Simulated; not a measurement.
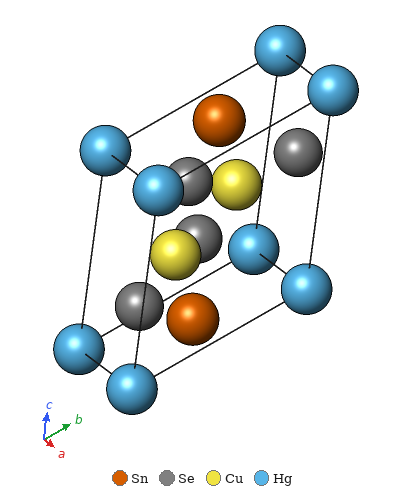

Shown here is a spheres-only view of the crystal, taken slightly off an axis. One simulation cell is framed, with atoms on its boundary repeated.

```xyz
8
Lattice="0.0000 5.8696 0.0000 5.8696 0.0000 0.0000 2.9348 2.9348 -5.7489" Properties=species:S:1:pos:R:3 pbc="T T T"
Sn    5.8696    5.8696   -5.7489
Se    4.4556    4.4556   -4.1599
Se    1.5208    4.3488   -1.5890
Se    7.2836    7.2836   -4.1599
Se    4.3488    1.5208   -1.5890
Cu    2.9348    5.8696   -2.8745
Cu    5.8696    2.9348   -2.8745
Hg    0.0000    0.0000    0.0000
```

Method used: DFT, PAW plane waves, PBE. It ran with an energy cutoff of 420 eV, a 7×7×7 sampling of the Brillouin zone, Fermi-Dirac smearing of 0.14 eV, no spin polarisation.

**What charge does Bader's analysis assign to each element?**

Cu +0.37 e; Sn +1.14 e; Hg +0.34 e; Se -0.55 e.

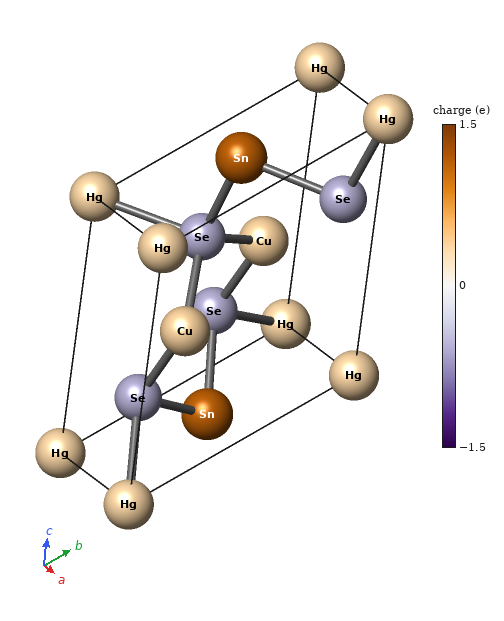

The atoms coloured by those charges.

The geometry is that of a structure as deposited in the Crystallography Open Database, scaled to 102.1 % of the listed volume, without relaxation. The program was used for an electronic-structure calculation on it.

The run behind this (8 atoms in its input) took 3.9 min of wall time on one thread (processor not recorded). Launch command: `dft run input.yaml --threads 1 --pin off --max-ram 2560MiB --backend cpu --events-out ev --progress --plain --runs-dir out`. The program was a development build.
